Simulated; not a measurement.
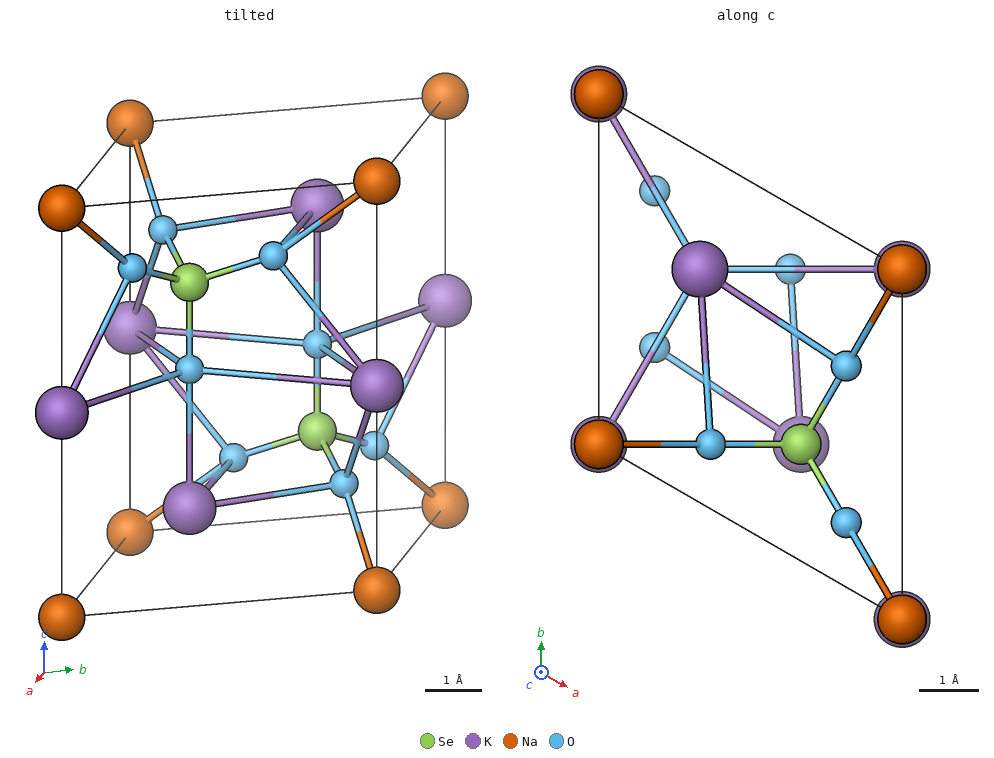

The figure gives a ball-and-stick picture of the atoms, viewed slightly off an axis and along the c axis. The wireframe shows the conventional unit cell. Cell: a = 5.94 Å, b = 5.94 Å, c = 7.60 Å, α = 90.00°, β = 90.00°, γ = 120.00°.

Provenance: a structure as deposited in the Crystallography Open Database, scaled to 102.0 % of the listed volume; not relaxed. An electronic-structure calculation with the program was run on it.

**Explain the picture.**

Its composition is K3NaSe2O8. Space group P-3m1 (No. 164), lattice primitive hexagonal. Content of the cell: 3 K, 1 Na, 2 Se, 8 O (Z = 1). By contacts within bonding range, the coordination numbers are K 10 to 12 (mean 10.7), Na 6, Se 4 and O 5 to 6 (mean 5.8).

Setup: DFT, PAW plane waves, r2SCAN; a 500 eV plane-wave basis, the zone sampled with 5×5×4 points, Methfessel-Paxton smearing of 0.23 eV, no spin polarisation.

**What does the calculation say: metal or gapped?**

An insulator at this level, with a gap of 4.74 eV on the k-mesh.

**What does a Bader analysis give?**

K +0.89 e; Na +0.91 e; Se +3.01 e; O -1.21 to -1.17 e.

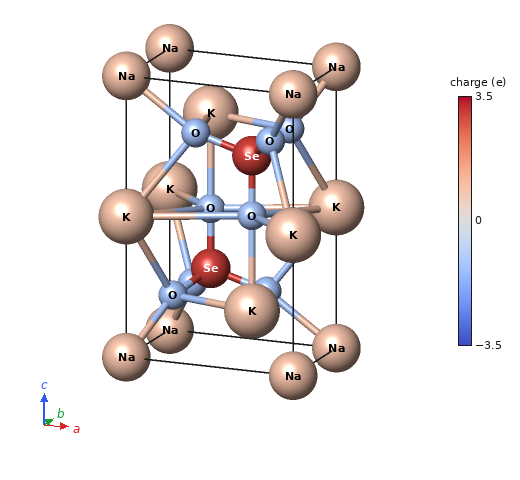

The atoms coloured by those charges. The run's cell of 14 atoms is drawn.

**Does the calculation find this structure at rest?**

No. The largest force is 0.67 eV/Å, on O. The pressure is 0.3 GPa, so the cell would expand.

Time and hardware: the run behind this (14 atoms in its input) took 3 min of wall time on one thread (processor not recorded). The program was a development build.
